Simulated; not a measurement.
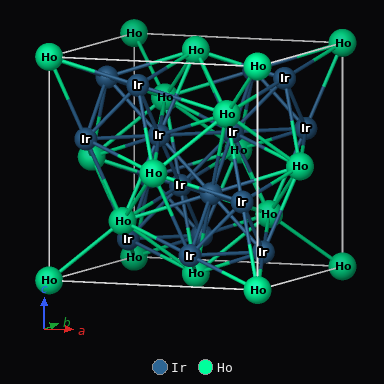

Shown here is a ball-and-stick view of the crystal, taken slightly off an axis. One conventional unit cell is framed, with atoms on its boundary repeated.

Edges and angles: a = 7.529 Å, b = 7.529 Å, c = 7.529 Å, α = 90.00°, β = 90.00°, γ = 90.00°.

Pairs joined by sticks: Ho–Ho up to 3.57 Å, Ho–Ir up to 3.50 Å, Ir–Ir up to 2.98 Å (cut-off distances).

The composition is HoIr₂.

Q: Identify the Bravais lattice.

A: Face-centred cubic.

Q: Which of the 230 space groups is it?

A: Fd-3m (No. 227), with Ir on 16d and Ho on 8a.

Q: Structure type?

A: Cubic Laves phase (C15, MgCu₂ type).

Q: What is Ir bonded to?

A: Six Ir and six Ho (about 2.7 Å to Ir, 3.1 Å to Ho).

Note that this is a structure as deposited in the Crystallography Open Database, scaled to 101.6 % of the listed volume, and that it hasn't been relaxed. An electronic-structure calculation with the program was run on it.

The run behind this (6 atoms in its input) needed 5.2 min (wall time) on one thread (processor not recorded). The program was a development build.
